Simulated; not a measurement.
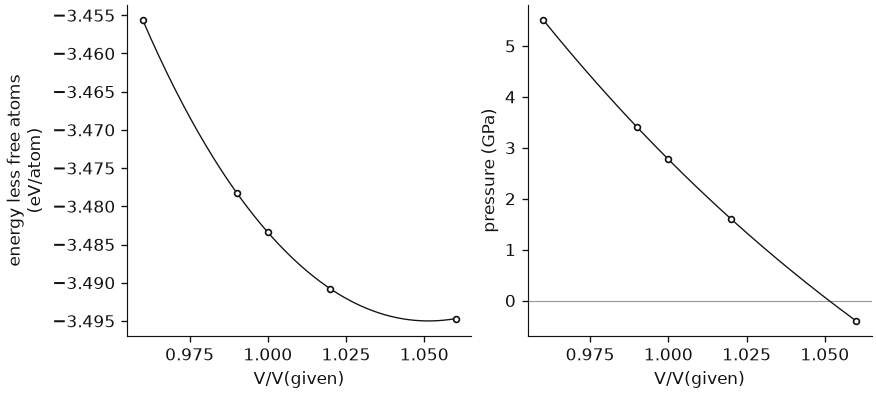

The figure shows the energy less free atoms and pressure against V/V(given) for Se, space group P3_121 (No. 152).

Cell as given: a = 4.366 Å, b = 4.366 Å, c = 4.954 Å, α = 90.00°, β = 90.00°, γ = 120.00°; 3 atoms.

Computed with an electronic-structure code: periodic Kohn-Sham DFT of a crystal at fixed atoms, scaled to the stated factor times the given cell; pressure positive in compression, energy less spherical unpolarised free atoms. Level: PBE.

method all-electron LAPW; relativity scalar; k mesh 6×6×5; occupations Fermi–Dirac; smearing width 0.03 eV; basis error target 1 (meV/atom); nucleus Gaussian.

V(given) is 27.26 Å³/atom.

Q: Read off the course of the energy less free atoms.

A: It falls from −3.4556 eV/atom at V/V(given) 0.96 to −3.4947 eV/atom at 1.06.

Q: How does the pressure vary with V/V(given)?

A: It falls from 5.512 GPa at V/V(given) 0.96 to −0.401 GPa at 1.06, and changes sign near 1.05.

Q: What does the calculation give for the volume at zero pressure from a fit of the pressures?

A: 28.7 Å³/atom.

Q: What does the calculation give for the bulk modulus from that fit?

A: 49.2 GPa.

Keep in mind: shape and atomic fractions are frozen while scaling, which makes layered, chain and framework solids too stiff.

Cost: 5 timed runs behind this (inputs of 3 atoms) took 51 to 87 s of wall time each (median 54 s), on one thread of Arm Neoverse V1 or Arm Neoverse V2. Launch command: `dft run input.yaml --threads 1 --pin off --max-ram 4096MiB --backend cpu --events-out ev --progress --plain --runs-dir out`. The hosts were shared with other jobs. The program was a development build.
